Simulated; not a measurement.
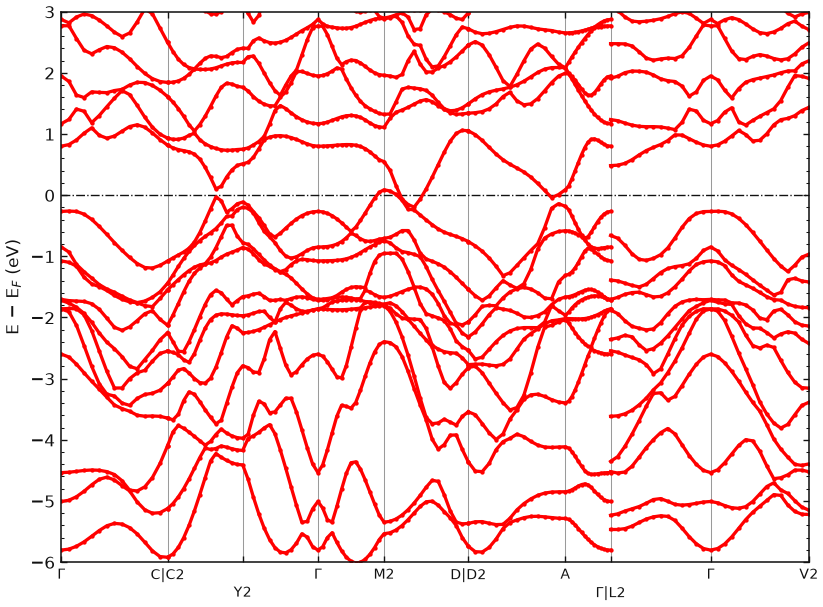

Band structure. Energies are counted from the Fermi level.

Question: Which of these calculations gave it?
A. TaO2, space group P4_2/mnm, 6 atoms in the cell; PBE+SOC
B. Au, space group Cmcm, 2 atoms in the cell; r2SCAN
C. InAs, space group F-43m, 2 atoms in the cell; r2SCAN
D. NbAs2, space group C2/m (No. 12), 6 atoms in the cell; PBE

Answer: D. A metal: bands cross the Fermi level along this path. The last band that the electron count would fill rises to 0.09 eV above the Fermi level at M2, leaving holes there, and the next band dips to 0.20 eV below it between M2 and D, holding electrons: an overlap of 0.28 eV, small enough to call it a semimetal. At V2 the nearest levels lie 0.97 eV below and 1.43 eV above the Fermi level.

DFT PBE, scalar-relativistic, plane waves, PAW, no spin polarisation, 12×12×6 k mesh, 420 eV cutoff, Gaussian smearing of 0.1 eV.

Cost: 4 timed runs behind this (inputs of 2 to 6 atoms) needed 66 s to 4.9 min of wall time each, on one thread of Arm Neoverse V2 or Intel Xeon at 2.7 GHz. The hosts were shared, so the times are rough. The program was a development build.
